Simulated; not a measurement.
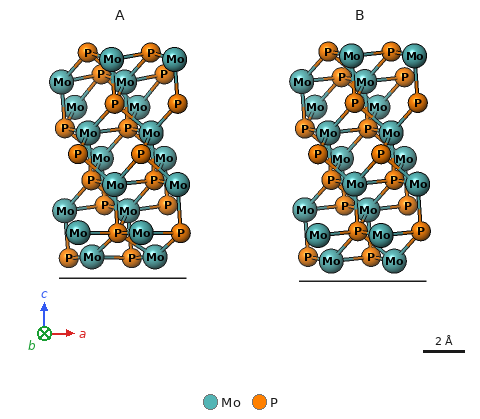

Two geometries of a slab of composition MoP (cut from the P-6m2 phase), drawn at one scale. One is the start of a relaxation, the other its converged end. Style: ball-and-stick. Shown: the 2 × 1 repeat of the cell, outlined in the plane, without the vacuum (origin shifted), along the b axis.

All numbers below come from DFT PBEsol, scalar-relativistic, plane waves, PAW. Settings: plane-wave cutoff 420 eV; k-point mesh 11 × 5 × 1; occupations gaussian; smearing width 0.1 eV; no spin polarisation; dipole correction; atoms relaxed in a fixed cell; force threshold 0.02 eV/Å; at most 60 steps.

Question: Which of the two is the end point?

Answer: Structure A is the relaxed one. Case: (2 0 1) slab, atoms relaxed. The slab is the (2 0 1) face of MoP. The largest move relative to the structure's centre is that of a Mo atom, 0.27 Å at 38° to the normal (+c side). Largest moves by element: Mo 0.27 Å, P 0.17 Å. The cell stays as it was. Among the contacts that change: Mo–Mo 3.206 → 2.940 Å, Mo–Mo 3.206 → 3.065 Å, Mo–P 2.438 → 2.297 Å, Mo–Mo 3.174 → 3.077 Å. Among the angles between lasting bonds that change: P–Mo–P 135.4° → 150.1°, Mo–P–Mo 135.4° → 149.4°, Mo–P–Mo 82.2° → 73.1°. The energy falls by 0.796 eV per cell of the calculation in 5 geometry steps. Largest force component: 2.2 eV/Å at the start, 0.0039 eV/Å at the end. The run took 3.9 min on 2 threads of AMD EPYC 9R45 (Zen 5), on a shared host, peak memory 1.7 GiB.
